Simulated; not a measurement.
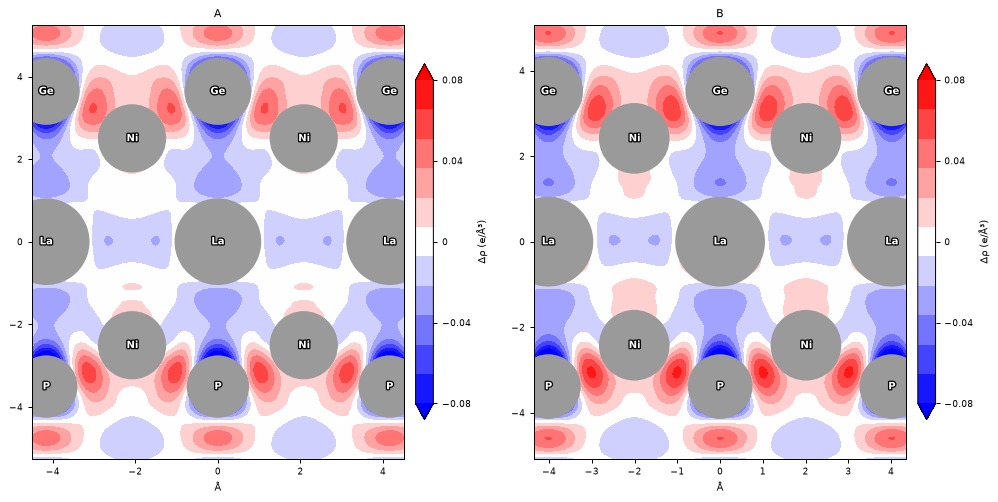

La$_{2}$Ni$_{4}$Ge$_{3}$P: deformation density on the (100) plane of the conventional cell at two volumes, with the same fractional coordinates and one colour scale. Grey discs cover the cores. Panel B has 90 % of the volume of panel A.

Space group P4mm; computed without spin polarisation. The cell comes from a database of computed structures, not from a measurement.

Theory: DFT PBE, scalar-relativistic, plane waves, PAW.

> How do bonds, bonding charge and pressure respond to this change of volume?

From A to B, Ni–P goes from 2.31 to 2.23 Å, and Δρ at its midpoint from +0.055 to +0.064 e/Å³.
From A to B, Ge–Ni goes from 2.37 to 2.29 Å, and Δρ at its midpoint from +0.05 to +0.06 e/Å³.
The pressure is 1 GPa in A and 17 GPa in B.
Bader charges in A: La +1.46, Ni −0.32 to −0.17, Ge −0.43 to −0.29 and P −0.81 e; in B: La +1.38, Ni −0.36 to −0.20, Ge −0.36 to −0.21 and P −0.76 e.
The rearranged charge is 0.13 e an atom in A and 0.13 e in B.
The scaled cell isn't relaxed: forces reach 0.8 eV/Å.

Run times: 2.9 min (base cell) and 2.7 min (scaled cell), on 2 threads of Arm Neoverse N1, on a shared host.
